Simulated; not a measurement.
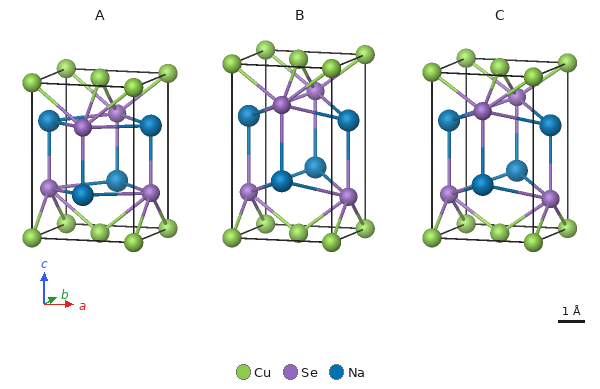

3 geometries from one relaxation of a crystal of NaCuSe (set up in P4/nmm) (coarse preliminary run), in shuffled order. Style: ball-and-stick. Shown: the cell of the calculation, slightly off an axis.

Case: 2 Na put on empty site 1 of 1 host cells, relaxed.

Level of theory: DFT r2SCAN, scalar-relativistic, plane waves, PAW. Set-up: plane-wave cutoff 500 eV; k-point mesh 4 × 4 × 4; occupations gaussian; smearing width 0.1 eV; no spin polarisation; cell and atoms relaxed; force threshold 0.0325 eV/Å; at most 70 steps.

Order the frames from highest to lowest energy.

Answer. A, C, B. They are steps 0, 2, 5, at +168 meV per atom, +10.1 meV per atom relative to the last. After 4 accepted moves (5 points after the start) the energy has fallen by 168 meV per atom. Largest force component: 2.1 eV/Å at the start, 0.025 eV/Å at the end. The pressure goes from 2.05 to −0.07 GPa. The SCF was repeated once at an unchanged geometry on a basis and grid sized afresh for the cell, which shifted the energy by 0.6 meV per atom at most. The largest moves relative to the cell, 0.34 Å, are those of Se atoms. Largest moves by element: Se 0.34 Å, Na 0.32 Å. Cu stays in place. The volume changes by +7.7 %, with a = b 4.150 → 4.065 Å (−2.0 %), c 6.055 → 6.795 Å (+12.2 %). Some distances before and after: Na–Se 3.423 → 3.818 Å, Cu–Na 2.725 → 3.070 Å, Na–Se 2.633 → 2.977 Å, Cu–Se 2.655 → 2.536 Å. Among the angles between lasting bonds that change: Se–Na–Se 175.7° → 149.5°, Se–Na–Se 92.1° → 105.3°, Se–Na–Se 89.9° → 86.0°. The space group stays P4/nmm (No. 129).

The r2SCAN cell relaxation behind this (6 atoms in its input) took 23 s of wall time on 2 threads of AMD EPYC 9R14 (Zen 4), with a peak memory of 0.72 GiB. The command was `dft run input.yaml --threads 2 --pin off --max-ram 5120MiB --backend cpu --events-out ev --progress --plain --runs-dir out`. The machine was shared, and the program was a development build.
